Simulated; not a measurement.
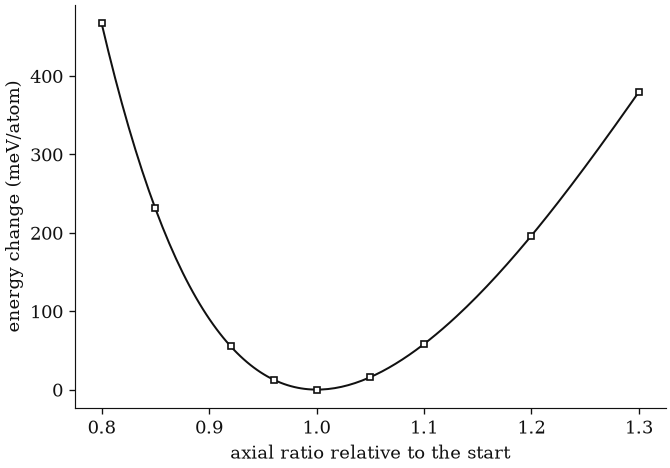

The figure shows the energy change against relative axial ratio for TaO₂, space group P4_2/mnm (No. 136).

Structure:
```xyz
6
Lattice="4.9509 0.0000 0.0000 0.0000 4.9509 0.0000 0.0000 0.0000 2.8508" Properties=species:S:1:pos:R:3 pbc="T T T"
Ta    0.0000    0.0000    1.4254
Ta    2.4755    2.4755    0.0000
O     3.5322    1.4188    1.4254
O     1.4188    3.5322    1.4254
O     1.0567    1.0567    0.0000
O     3.8942    3.8942    0.0000
```

Calculation: deformation of a crystal at fixed volume, lengths along the axis scaled against those across it, fractional coordinates fixed, by plane-wave density functional theory with PAW datasets, free energies less that of the undisturbed cell, pressure positive in compression; scalar-relativistic. Level: PBEsol, no spin polarisation.

```json
{"setting": "wave cutoff", "value": "420 eV"}
{"setting": "k mesh", "value": "12×12×18"}
{"setting": "occupations", "value": "Gaussian"}
{"setting": "smearing width", "value": "0.15 eV"}
{"setting": "k shift", "value": "(0, 0, 0) (mesh steps)"}
{"setting": "start", "value": "relaxed"}
{"setting": "path", "value": "tetragonal"}
{"setting": "axis direction", "value": "(0, 0, 1) (Cartesian unit vector)"}
```

From this curve and the settings, what does the calculation give for the pressure at the same points?

The pressure goes from 8.8 GPa at relative axial ratio 0.80 to 10.8 GPa at 1.30, not monotonically, with a low of 0.0 GPa at 1.00.

```csv
axial ratio relative to the start,pressure (GPa)
0.80,8.8
0.85,4.5
0.92,1.2
0.96,0.3
1.00,0.0
1.05,0.2
1.10,1.2
1.20,5.0
1.30,10.8
```

Caveats: the atomic fractions, and in a volume scan the shape, are frozen while scaling, which makes layered, chain and framework solids too stiff.

Cost: 9 of the runs behind this (PBEsol single point; inputs of 6 atoms) took 12 to 18 s of wall time each (median 13 s), on one thread of Intel Xeon 6975P-C (Granite Rapids). Launch command: `dft run input.yaml --threads 1 --pin off --max-ram 2560MiB --backend cpu --events-out ev --progress --plain --runs-dir out`. The hosts were shared, and the program was a development build.
